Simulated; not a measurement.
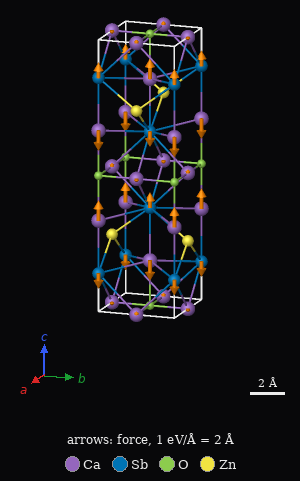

Starting geometry of a crystal of Ca4ZnSb2O (set up in I-4m2) (coarse preliminary run) with the computed forces as orange arrows. The picture is a ball-and-stick view of the conventional cell (2 times the calculation's cell), seen slightly off an axis. Lengths and directions refer to the drawn axes.

Case: 1 Zn put on empty site 1 of 1 host cells, relaxed.

Level of theory: DFT PBE+D3(BJ), scalar-relativistic, plane waves, PAW.

Input file:
```yaml
crystal:
  lattice:
    - [-2.437423427, 2.437423427, 8.4760485787]
    - [2.437423427, -2.437423427, 8.4760485787]
    - [2.437423427, 2.437423427, -8.4760485787]
  atoms:
    - { symbol: Ca, position: [0.5, 0.0, 0.5] }
    - { symbol: Ca, position: [0.0, 0.5, 0.5] }
    - { symbol: Ca, position: [0.3343777974, 0.3343777974, 0.0] }
    - { symbol: Ca, position: [0.6656222026, 0.6656222026, 0.0] }
    - { symbol: Sb, position: [0.139895064, 0.139895064, 0.0] }
    - { symbol: Sb, position: [0.860104936, 0.860104936, 0.0] }
    - { symbol: O, position: [0.5, 0.5, 0.0] }
    - { symbol: Zn, position: [0.25, 0.75, 0.5] }
basis:
  ecutwfc: 420
kpoints:
  mp_grid: { grid: [6, 6, 6] }
hamiltonian:
  xc: pbe
  dispersion: d3bj
scf:
  occupations: { method: gaussian, width: 0.1 }
output:
  forces: true
  stress: true
  eigenvalues: true
relax:
  adjacent_minimum: "off"
  f_tol: 0.0325
  max_steps: 70
  cell: { stress_tol: 0.24 }
```

Run as
```bash
dft run input.yaml --threads 2 --pin off --max-ram 5120MiB --backend cpu --events-out ev --progress --plain --runs-dir out
```

**What follows when this structure is relaxed?**

It isn't relaxed: the largest force vector, on Ca atoms, is 0.64 eV/Å. The atoms end up moving mostly along the starting forces (cosine between the two patterns 0.97). Over 3 accepted moves (4 points after the start) the energy falls by 43.4 meV per atom. The largest force component goes from 0.64 to 0.016 eV/Å. Pressure: −3.32 GPa at the start and −0.07 GPa at the end. At 1 point the geometry stayed and the basis and grid were re-selected for the new cell (energy shift of 0.7 meV per atom at most each time). The largest moves relative to the cell, 0.18 Å, are those of Ca3 and Ca4. Ca3 goes along +c. Largest moves by element: Ca 0.18 Å, Sb 0.08 Å. Zn and O stay in place. Cell: a = b 4.875 → 4.735 Å (−2.9 %), c 16.952 → 16.670 Å (−1.7 %). Volume −7.2 %. Near-neighbour distances that change, for instance: Ca1–Ca4 3.718 → 3.472 Å, Ca3–O7 2.808 → 2.577 Å, Ca3–Sb5 3.297 → 3.506 Å, Ca1–Sb5 3.401 → 3.241 Å. Bond angles that change, for instance: Sb5–Ca4–Sb5 165.6° → 168.9°, Sb5–Zn8–Sb5 105.1° → 102.0°, Sb5–Ca1–Sb5 91.6° → 93.8°. The space group stays I-4m2 (No. 119). Cost: 92 s on 2 threads of Arm Neoverse V1, on a shared host, peak memory 0.61 GiB.
